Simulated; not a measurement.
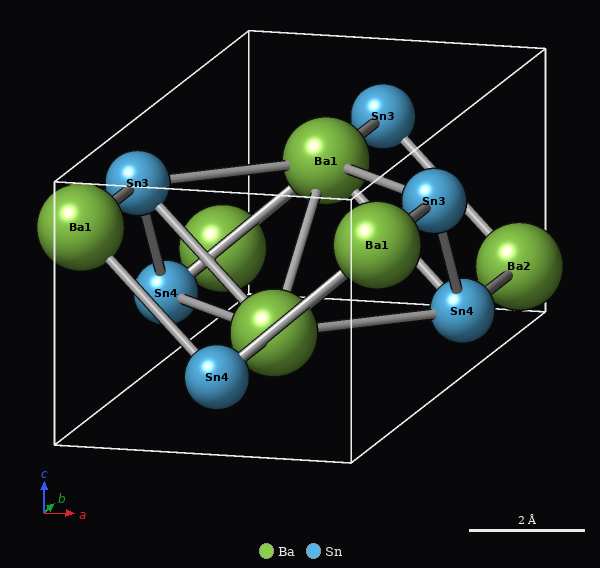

Reference structure: a crystal of BaSn (set up in Cmcm). The picture is a ball-and-stick view of the conventional cell (2 times the calculation's cell), seen slightly off an axis. Lengths and directions refer to the drawn axes.

Computed with an electronic-structure code, DFT r2SCAN, scalar-relativistic, plane waves, PAW. Settings: plane-wave cutoff 500 eV; occupations gaussian; smearing width 0.1 eV; no spin polarisation. The k-mesh is chosen for each cell (8×8×10, 10×10×10).

Change: Every barium atom is replaced by calcium, which gives CaSn. Cell and atoms are relaxed again (to zero pressure within 0.1 GPa, forces under 0.01 eV/Å).

Input file:
```yaml
crystal:
  lattice:
    - [2.4010754736, -5.7685976113, 0.0]
    - [2.4010754736, 5.7685976113, 0.0]
    - [0.0, 0.0, 4.3836803072]
  atoms:
    - { symbol: Ca, position: [0.8666298904, 0.1333701096, 0.75] }
    - { symbol: Ca, position: [0.1333701096, 0.8666298904, 0.25] }
    - { symbol: Sn, position: [0.5840206452, 0.4159793548, 0.75] }
    - { symbol: Sn, position: [0.4159793548, 0.5840206452, 0.25] }
basis:
  ecutwfc: 500
kpoints:
  mp_grid: { grid: [10, 10, 10] }
hamiltonian:
  xc: r2scan
scf:
  occupations: { method: gaussian, width: 0.1 }
output:
  forces: true
  stress: true
  eigenvalues: true
relax:
  adjacent_minimum: "off"
  f_tol: 0.01
  max_steps: 60
  cell: { stress_tol: 0.1 }
```

Launched with:
```bash
dft run input.yaml --threads 1 --pin off --max-ram 2560MiB --backend cpu --events-out ev --progress --plain --runs-dir out
```

**What does the calculation give for the changed structure?**

The volume per atom goes from 39.95 to 30.32 Å³. The volume changes by −24.1 %, with a 5.374 → 4.818 Å (−10.3 %), b 12.635 → 11.511 Å (−8.9 %), c 4.707 → 4.373 Å (−7.1 %). The space group stays Cmcm (No. 63).

The changed structure in the same view:

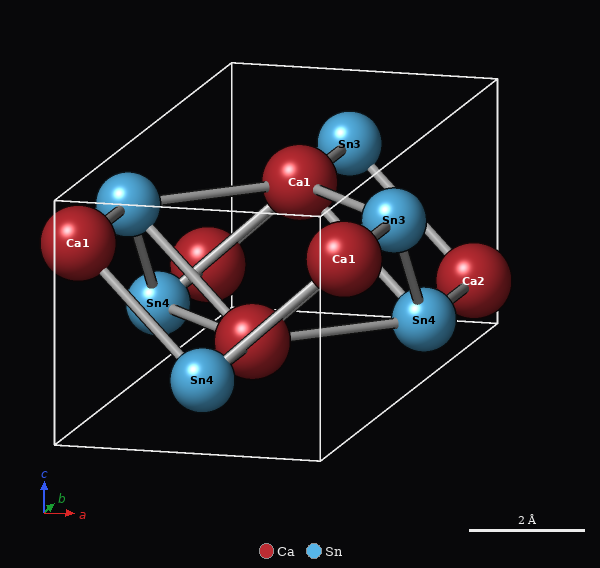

Time and hardware: of two of the runs behind this (r2SCAN cell relaxation; inputs of 4 atoms), the shorter took 4.2 min of wall time and the longer 4.9 min, on one thread of Arm Neoverse V1 or Arm Neoverse V2. The hosts were shared, so the times are rough. The program was a development build.
